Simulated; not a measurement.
System: Ni2Ge.

Space group P6_3/mmc; the calculation finds a residual pressure of about 8 GPa at this fixed cell; computed without spin polarisation. The cell comes from a database of computed structures, not from a measurement.

```
CELL_PARAMETERS angstrom
3.97981 0.00000 0.00000
-1.98991 3.44662 0.00000
0.00000 0.00000 5.02388
ATOMIC_POSITIONS crystal
Ni 0.66667 0.33333 0.25000
Ni 0.33333 0.66667 0.75000
Ni 0.00000 0.00000 0.00000
Ni 0.00000 0.00000 0.50000
Ge 0.66667 0.33333 0.75000
Ge 0.33333 0.66667 0.25000
```

These are results of DFT PBE, scalar-relativistic, plane waves, PAW, not measurements.

### What makes up the frontier states of this crystal?

The calculation finds no gap at the Fermi level. The states at the Fermi level: Ni 3d (75 %) and Ge 4p (20 %) by Löwdin projection on a minimal orbital set; in space Ni about 90 % and Ge about 10 %.

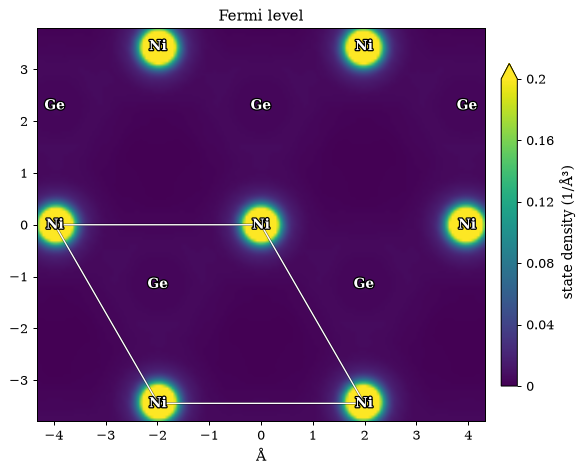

Computed densities of these states (window −0.25 to +0.25 eV about the Fermi level) on the (001) plane of the conventional cell.

The plotted fields are those of the smooth pseudo-waves, so they aren't physical inside the PAW spheres.

Run time: 15 s on 2 threads of Arm Neoverse V2 (shared host), peak memory 0.56 GiB.
